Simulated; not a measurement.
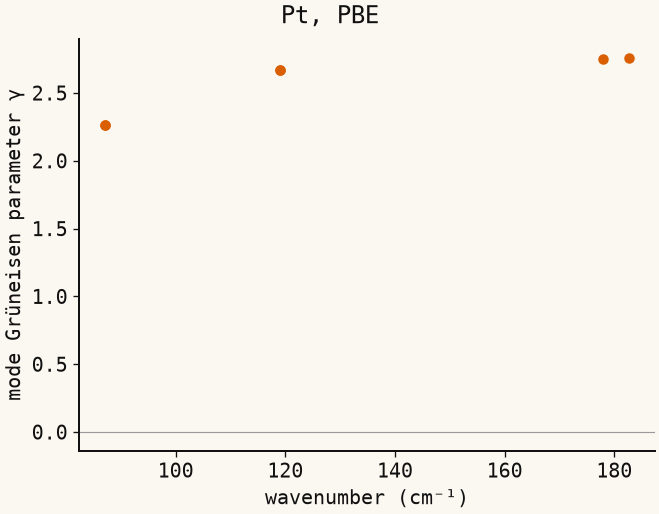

The plot gives the computed mode Grüneisen parameters against frequency for Pt, space group Fm-3m (No. 225).

Structure:
```xyz
1
Lattice="0.0000 1.9871 1.9871 1.9871 0.0000 1.9871 1.9871 1.9871 0.0000" Properties=species:S:1:pos:R:3 pbc="T T T"
Pt    0.0000    0.0000    0.0000
```

Method: mode Grüneisen parameters, minus d ln(frequency) over d ln(volume), from cells at 0.98 and 1.02 times the rest volume with shape and atoms relaxed, modes matched by rank; plane waves with PAW datasets, Γ-centred k mesh. Level: PBE, no spin polarisation.

wave cutoff 420 eV; k mesh 20×20×20; occupations Fermi–Dirac; smearing width 0.15 eV; phonon method linear response; q mesh 2×2×2.

What range do the mode Grüneisen parameters cover, and does any mode soften under pressure?

They run from 2.26 to 2.76; none is negative, so every mode shown stiffens under compression.

Keep in mind: metal sensitive to the k mesh.

Timing: 6 timed runs behind this took 1.7 to 66 s of wall time each (median 38 s), on one thread of Intel Xeon Platinum 8488C (Sapphire Rapids). The hosts were shared, and the program was a development build.
